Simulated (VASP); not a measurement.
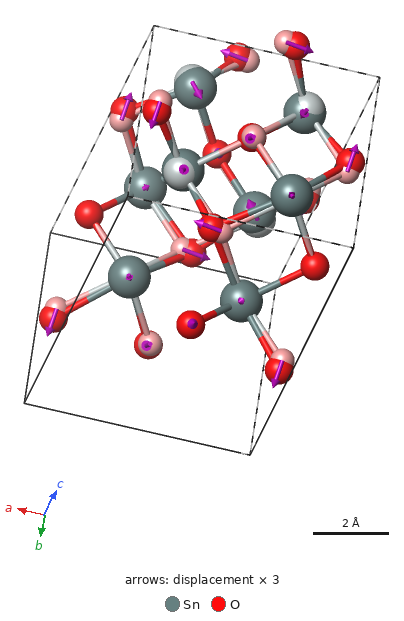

This is a relaxation of a defect cell of composition Sn$_{8}$O$_{7}$. The starting structure is drawn faded, the final one solid; purple arrows show the displacements, 3 times their true length.

Style: ball-and-stick. Shown: the cell of the calculation, from a free direction.

The run lets the atoms move in a fixed cell.

These are results of Kohn-Sham DFT of a periodic cell, PBE, VASP PAW PBE potentials, recommended (VASP), not measurements.

Input file:
```
  ALGO = Normal
  EDIFF = 1E-6
  EDIFFG = -0.025
  ENCUT = 450
  GGA = PE
  IBRION = 2
  ICORELEVEL = 1
  ISIF = 2
  ISMEAR = 0
  ISYM = 0
  KPAR = 4
  LASPH = True
  LCHARG = False
  LREAL = Auto
  LWAVE = False
  NELECT = 152.0
  NELM = 80
  NSW = 70
  PREC = Normal
  SIGMA = 0.02
```

Command:
```bash
cat potpaw_PBE.64/Sn_d/POTCAR potpaw_PBE.64/O/POTCAR > POTCAR
mpirun -np 4 vasp_std > vasp.out
```

### What happened in the run?

Over 22 geometry steps the energy falls by 1.172 eV per cell of the calculation. Largest force component: 1.3 eV/Å at the start, 0.018 eV/Å at the end. The largest moves, 0.27 Å, are those of O atoms. By element the largest moves are O 0.27 Å, Sn 0.25 Å. The lattice vectors keep their values. Among the contacts that change: O–Sn 2.362 → 2.131 Å, O–Sn 2.256 → 2.410 Å, O–Sn 2.266 → 2.131 Å, O–Sn 2.304 → 2.175 Å. Bond angles that change, for instance: Sn–O–Sn 102.5° → 122.5°, Sn–O–Sn 102.5° → 122.5°, Sn–O–Sn 102.8° → 122.5°.

Limits of the set-up: the periodic images lie only 7.4 Å apart, so the values are limited by the cell's size.

Run time: the PBE relaxation behind this (15 atoms in its input) needed 32 min of wall time on 4 MPI ranks of Intel Xeon Platinum 8259CL (Skylake/Cascade Lake). The host was shared, so the time is rough.
